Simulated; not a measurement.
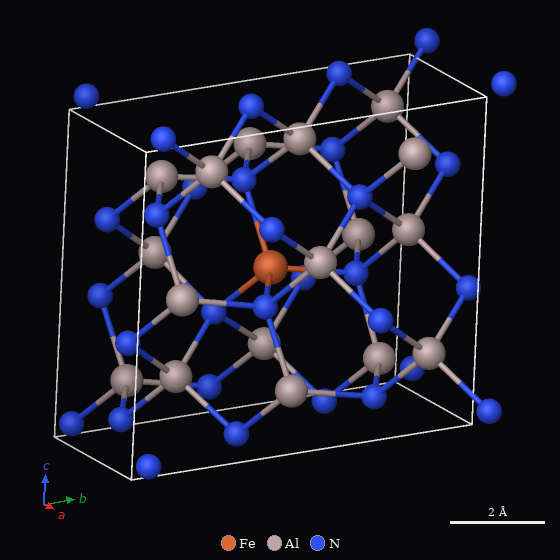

The structure above is drawn in ball-and-stick style and viewed slightly off an axis. One supercell is outlined, and atoms on its boundary appear in each equivalent place. The host is AlN, in a cell of 36 sites, and the cell is neutral.

> What defect is present?

Iron on an aluminium site (a substitutional impurity). It is bonded to four N in a tetrahedral arrangement at about 2.0 Å.

Setup: DFT PBE, scalar-relativistic, plane waves, PAW; 420 eV cutoff, Brillouin-zone sampling on a 2×2×2 mesh, Gaussian smearing of 0.01 eV, collinear spins.

> Is there a net spin in the supercell?

Yes, a net moment of 5.0 μB per cell in this solution.

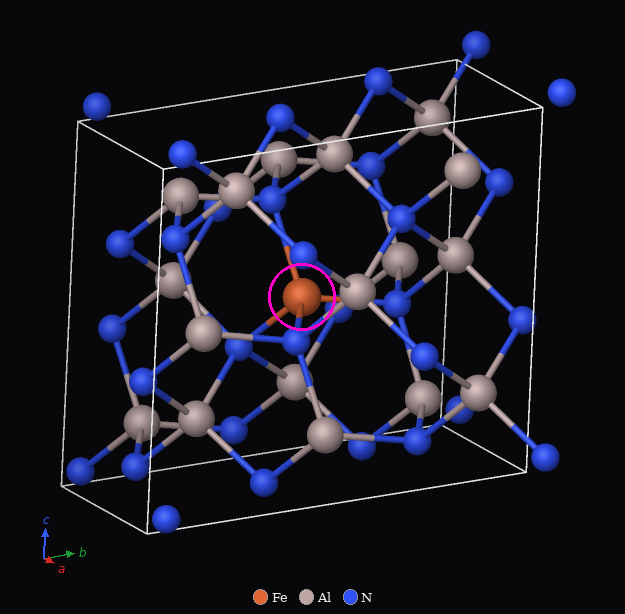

The same cell with a ring at the defect's site.

The atoms were relaxed in the host's cell with DFT PBE, scalar-relativistic, plane waves, PAW.

Timing: the PBE relaxation behind this (36 atoms in its input) took 39 s on 4 threads of Arm Neoverse V2, with a peak memory of 1.2 GiB. The machine was shared, so the time is rough. The program was a development build.
